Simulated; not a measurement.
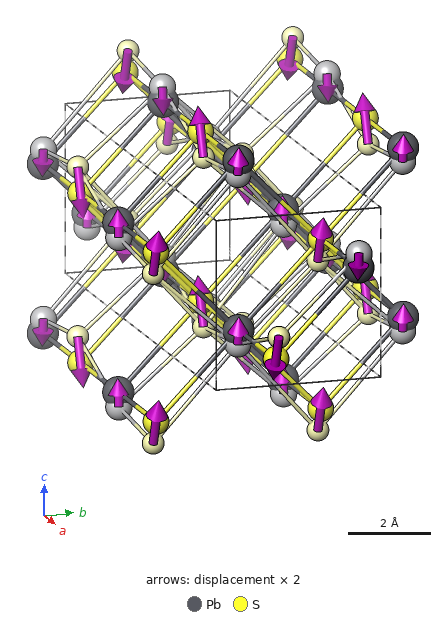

This is a relaxation of crystalline PbS (set up in Pnma). The starting structure is drawn faded, the final one solid; purple arrows show the displacements, 2 times their true length.

A ball-and-stick model of the cell of the calculation, seen slightly off an axis.

These are results of DFT, PBE, plane-wave PAW, default files, scalar-relativistic, not measurements.

Input
```yaml
crystal:
  lattice:
    - [12.02783561, 0.0, 0.0]
    - [0.0, 4.22497401, 0.0]
    - [0.0, 0.0, 4.27501809]
  atoms:
    - { symbol: Pb, position: [0.87134985, 0.25, 0.16490489] }
    - { symbol: Pb, position: [0.37134985, 0.25, 0.33509511] }
    - { symbol: Pb, position: [0.12865015, 0.75, 0.83509511] }
    - { symbol: Pb, position: [0.62865015, 0.75, 0.66490489] }
    - { symbol: S, position: [0.64359556, 0.25, 0.10791036] }
    - { symbol: S, position: [0.14359556, 0.25, 0.39208964] }
    - { symbol: S, position: [0.35640444, 0.75, 0.89208964] }
    - { symbol: S, position: [0.85640444, 0.75, 0.60791036] }
kpoints:
  mp_grid: { grid: [3, 8, 8] }
scf:
  occupations: { method: fermi_dirac, width: 0.01 }
hamiltonian:
  xc: pbe
  pseudopotentials: { kind: paw }
output:
  forces: true
  stress: true
  populations: true
  efg: { quadrupole_moments_barn: { S: -0.0694 }, contact_densities: true }
  write_density: true
  write_potential: true
  elf: true
  volumetric_format: npy
relax:
  f_tol: 0.02
  max_steps: 60
```

Command:
```bash
dft run input.yaml --threads 1 --pin off --max-ram 3072MiB --backend cpu --events-out ev --progress --plain --runs-dir out
```

Question: Describe the change and its energy.

Answer: The largest moves, 0.64 Å, are those of S5, S6, S7 and S8. S7 goes in a general direction near −c. By element the largest moves are S 0.64 Å, Pb 0.36 Å. The cell stays as it was. Among the contacts that change: Pb1–S6 3.416 → 3.003 Å, Pb1–S5 2.750 → 3.011 Å, Pb1–S8 3.188 → 3.006 Å, Pb1–S8 (another image) 2.843 → 3.005 Å. Among the angles between lasting bonds that change: Pb2–S6–Pb3 97.0° → 90.0°, Pb3–S6–Pb3 96.0° → 89.3°, S7–Pb2–S7 96.0° → 89.3°. The space group stays Pnma (No. 62). The energy falls by 0.209 eV per cell of the calculation in 5 accepted moves (6 points after the start). The largest force component goes from 0.11 to 0.0044 eV/Å. The line search rejected the trial step at point 5 of the run, counted from 0. Cost: 7.9 min on 1 thread of Arm Neoverse N1, on a shared host, peak memory 0.72 GiB.
